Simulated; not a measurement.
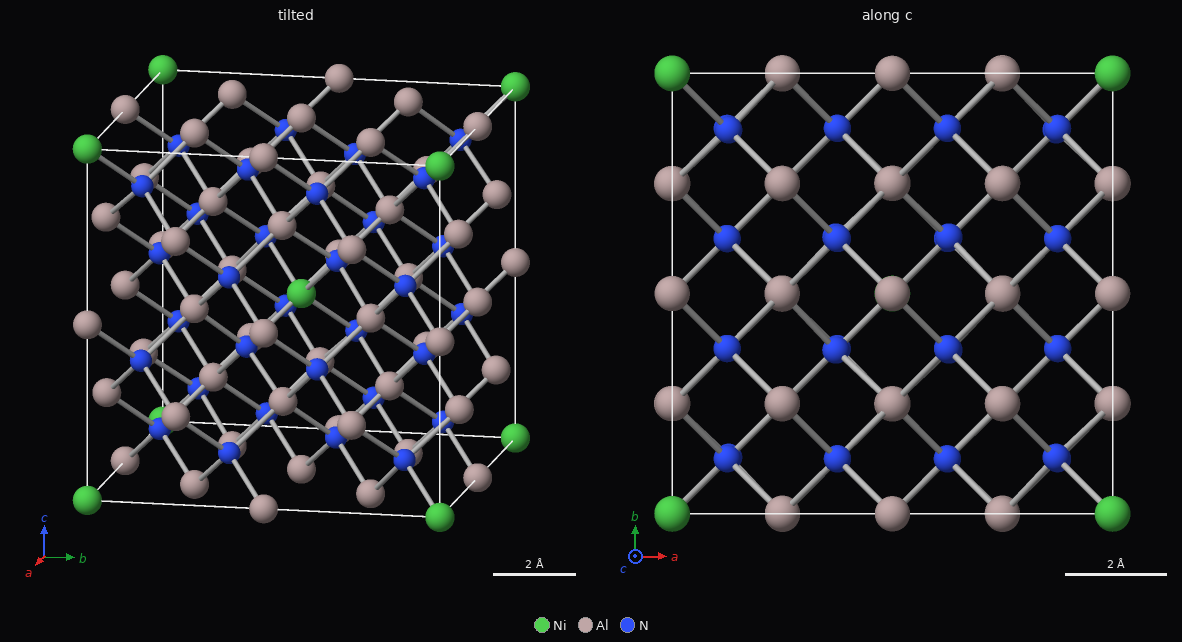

View slightly off an axis and along the c axis, drawn as a ball-and-stick model. The lines enclose the drawn cell (a repeat of the simulation cell); boundary atoms appear with their images.

In words:

- The formula is Al₁₅NiN₁₆.
- Within 0.01 Å the space group is I-43m (No. 217), body-centred cubic.
- Cell content 30 Al, 2 Ni, 32 N; Z = 2.
- The neighbours of Ni are four N in a tetrahedral arrangement at about 2.0 Å. The Al atoms are each bonded to four N in a tetrahedral arrangement at about 1.9 Å.
- The bonds build a three-dimensional framework.

The model was built from a structure listed in the Materials Project, repeated into a supercell with a point defect put in. The atoms were relaxed in a fixed cell with the program, DFT PBE, scalar-relativistic, plane waves, PAW.

Cost: the PBE relaxation behind this (32 atoms in its input) took 63 s of wall time on 4 threads of Arm Neoverse V1, with a peak memory of 1.1 GiB. The host was shared, so the time is rough. The program was a development build.
